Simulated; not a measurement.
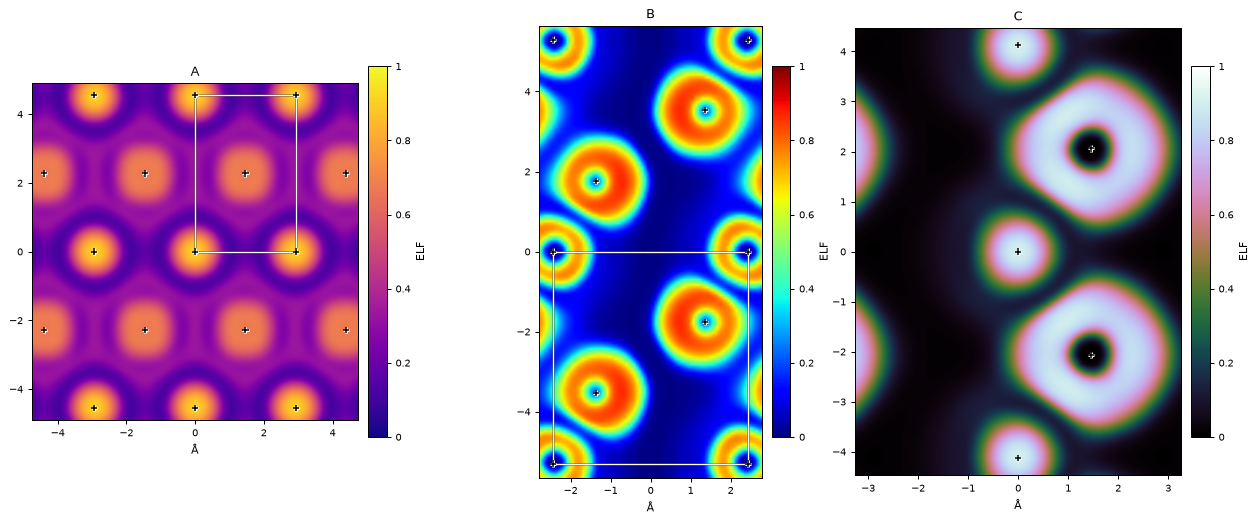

The ELF of 3 systems, each on a plane through atoms (crosses mark nuclei in the plane).

The calculation used DFT r2SCAN, scalar-relativistic, plane waves, PAW.

System 1: MnPt, the (101) plane of the conventional cell. Space group P4/mmm; spin-polarised.

System 2: TaO2, the (110) plane of the conventional cell. Space group P-3m1; started from the cadmium iodide (1T) prototype, which need not be the ambient phase; spin-polarised.

```
CELL_PARAMETERS angstrom
3.05811 0.00000 0.00000
-1.52906 2.64840 0.00000
0.00000 0.00000 4.86591
ATOMIC_POSITIONS crystal
Ta 0.00000 0.00000 0.00000
O 0.33333 0.66667 0.22153
O 0.66667 0.33333 0.77847
```

System 3: MnS, the (110) plane of the conventional cell. Space group F-43m; changed on purpose from its base cell (volume × 1.10); computed pressure about −5 GPa in this cell; spin-polarised.

```
Mn S
1.0
     5.82899    0.00000    0.00000
     0.00000    0.00000   -5.82899
     0.00000    5.82899    0.00000
Mn S
4 4
Direct
  0.50000 0.50000 0.00000
  0.00000 0.50000 0.50000
  0.00000 0.00000 0.00000
  0.50000 0.00000 0.50000
  0.25000 0.75000 0.25000
  0.75000 0.75000 0.75000
  0.75000 0.25000 0.25000
  0.25000 0.25000 0.75000
```

Q: Match each panel to its system.

A: Panel A is system 1, MnPt: the plane holds Mn and Pt. Mn–Pt (2.71 Å): the ELF is about 0.30 at the midpoint. Panel B is system 2, TaO2: the plane holds Ta and O. Ta–O (2.07 Å): the ELF peaks at about 0.80 in the valence shell of O, 0.6 Å from its nucleus, and drops to about 0.15 between the two atoms; no shared electron pair shows on this line. Panel C is system 3, MnS: the plane holds Mn and S. Mn–S (2.52 Å): the ELF peaks at about 0.90 in the valence shell of S, 0.8 Å from its nucleus, and is about 0.50 at the midpoint.

Wall time of the runs, where recorded: r2SCAN single point (2 atoms), 73 s; r2SCAN cell relaxation (3 atoms), 14 min. They ran on one thread of Intel Xeon at 2.5 GHz (Skylake/Cascade Lake). Launch command: `dft run input.yaml --threads 1 --pin off --max-ram 2560MiB --backend cpu --events-out ev --progress --plain --runs-dir out`. The times give a sense of scale, and aren't a controlled comparison. The hosts were shared with other jobs. The program was a development build.
